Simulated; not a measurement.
System: FeS₂, space group Pnnm (No. 58).

Input file:
```
crystal:
  lattice:
    - [4.4308097358, 0.0, 0.0]
    - [0.0, 5.4005600319, 0.0]
    - [0.0, 0.0, 3.3792372752]
  atoms:
    - { symbol: Fe, position: [0.5, 0.5, 0.5] }
    - { symbol: Fe, position: [0.0, 0.0, 0.0] }
    - { symbol: S, position: [0.2990462953, 0.8778423373, 0.5] }
    - { symbol: S, position: [0.7009537047, 0.1221576627, 0.5] }
    - { symbol: S, position: [0.2009537047, 0.3778423373, 0.0] }
    - { symbol: S, position: [0.7990462953, 0.6221576627, 0.0] }
kpoints:
  mp_grid: { grid: [6, 4, 6] }
hamiltonian:
  xc: r2scan
scf:
  occupations: { method: fixed }
dielectric: {}
```

Launched with:
```bash
dft run input.yaml --threads 4 --pin off --max-ram 5529MiB --backend cpu --events-out ev --progress --plain --runs-dir out
```

Calculation: Born effective charges by linear response at the zone centre, in units of the proton charge, Cartesian axes of the given cell; DFT, r2SCAN, plane waves, PAW. Level: r2SCAN, no spin polarisation.

periodic directions 3; potentials PAW; wave cutoff 500 eV; k mesh 6×4×6.

Predict the mean Born effective charge of each atom. The cases: Fe 1; Fe 2; S 1; S 2; S 3; S 4.

Fe 1 and Fe 2 share the largest size, 3.45 e, and the charges add up to 0.00 e. Fe 1 and Fe 2 are equally anisotropic; for Fe 1: its diagonal components run from −4.09 to −2.74 e.

```json
{"atom": "Fe 1", "mean Born effective charge (e)": "-3.45", "Born charge xx (e)": "-3.514", "Born charge zz (e)": "-2.744"}
{"atom": "Fe 2", "mean Born effective charge (e)": "-3.45", "Born charge xx (e)": "-3.514", "Born charge zz (e)": "-2.744"}
{"atom": "S 1", "mean Born effective charge (e)": "1.73", "Born charge xx (e)": "1.757", "Born charge zz (e)": "1.372"}
{"atom": "S 2", "mean Born effective charge (e)": "1.73", "Born charge xx (e)": "1.757", "Born charge zz (e)": "1.372"}
{"atom": "S 3", "mean Born effective charge (e)": "1.73", "Born charge xx (e)": "1.757", "Born charge zz (e)": "1.372"}
{"atom": "S 4", "mean Born effective charge (e)": "1.73", "Born charge xx (e)": "1.757", "Born charge zz (e)": "1.372"}
```

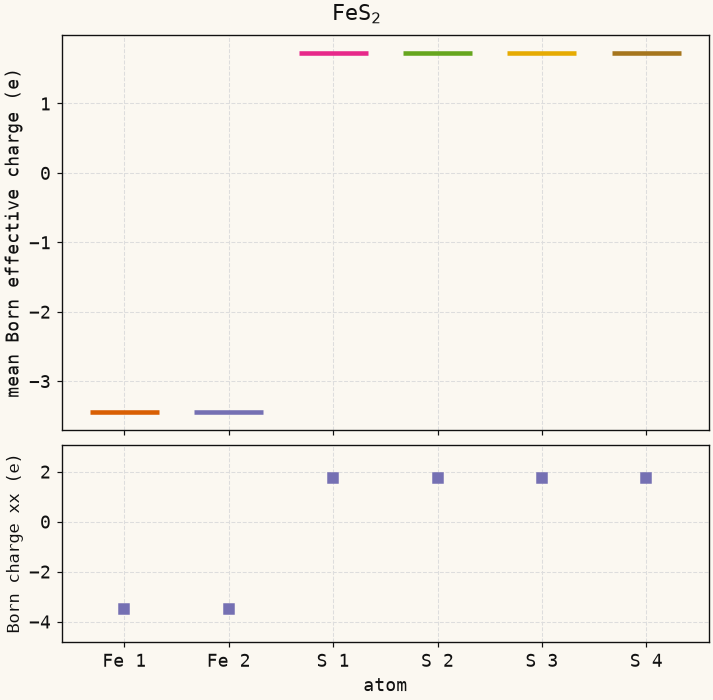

Caveats: run without spin, though Fe often carries a moment.

Run time: the run behind this (6 atoms in its input) took 1.8 min (wall time) on 4 threads of Arm Neoverse V2, with a peak memory of 1.9 GiB. The host was shared, so the time is rough. The program was a development build.
